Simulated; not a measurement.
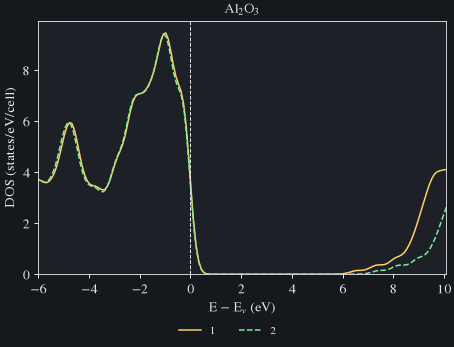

Total densities of states of Al$_{2}$O$_{3}$, space group R-3 (No. 148), 10 atoms in the primitive cell (a = 4.798 Å, c = 13.388 Å (hexagonal axes)), by two methods on the same cell. The DOS curves are built from the levels of the k mesh with Gaussians 0.55 eV wide, which also blur the band edges; ripples of that width can come from the mesh. Each is counted from its own valence-band top.

**Which curve is which? The methods: r2SCAN, PBE.**

1 is PBE; 2 is r2SCAN. PBE gives a gap of 6.06 eV and r2SCAN gives a gap of 6.93 eV.

Settings. PBE: built-in PAW, no spin polarisation, no spin-orbit coupling, 7×7×7 k mesh, 420 eV cutoff, Fermi-Dirac smearing of 0.05 eV. r2SCAN: built-in PAW, no spin polarisation, no spin-orbit coupling, 7×7×7 k mesh, 500 eV cutoff, Fermi-Dirac smearing of 0.05 eV.

Gaps are the smallest over all k points computed. The cell is at 8 GPa in PBE and 1 GPa in r2SCAN. LDA, GGA and most meta-GGA functionals understate gaps. The usual form of Al2O3 is corundum. r2SCAN: the PAW data sets were made with another functional.

Wall time of the runs with 10 atoms in the input: PBE band structure, 12 s on 4 threads of Arm Neoverse N1; r2SCAN band structure, 15 s on 4 threads of Arm Neoverse V2. This isn't a like-for-like benchmark. The hosts were shared, and the program was a development build.
